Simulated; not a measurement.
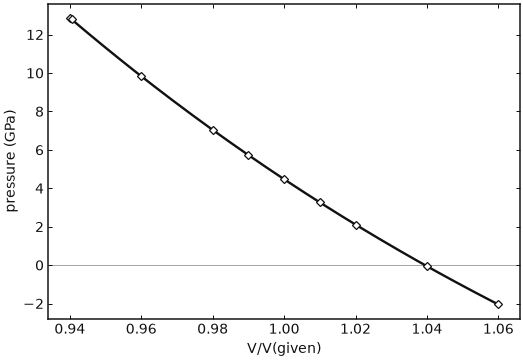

The figure shows the pressure against V/V(given).

How it was computed, with an electronic-structure code: periodic Kohn-Sham DFT of a crystal at fixed atoms, scaled to the stated factor times the given cell; pressure positive in compression. Level: PBE.

> For which of these solids was it computed?
A. TiO₂, P4_2/mnm (No. 136), 10.4 Å³/atom
B. Ti, Fm-3m (No. 225), 16.7 Å³/atom
C. AlN, Fm-3m (No. 225), 7.7 Å³/atom

B, Ti: pressure from −2.0 GPa to 12.9 GPa. The others give: AlN, pressure from 7.3 GPa to 49.7 GPa; TiO₂, pressure from −7.5 GPa to 16.5 GPa.

For AlN, limits of the calculation: the volumes run don't bracket the minimum of the energy, so any equilibrium value is extrapolated.

For TiO₂, limits of the calculation: the atomic fractions, and in a volume scan the shape, are frozen while scaling, which makes layered, chain and framework solids too stiff.

Cost: 28 timed runs behind this took 0.82 to 35 s of wall time each (median 2.1 s), on 1 to 2 threads of Intel Xeon 6975P-C (Granite Rapids) or Intel Xeon Platinum 8488C (Sapphire Rapids). The hosts were shared with other jobs. The program was a development build.
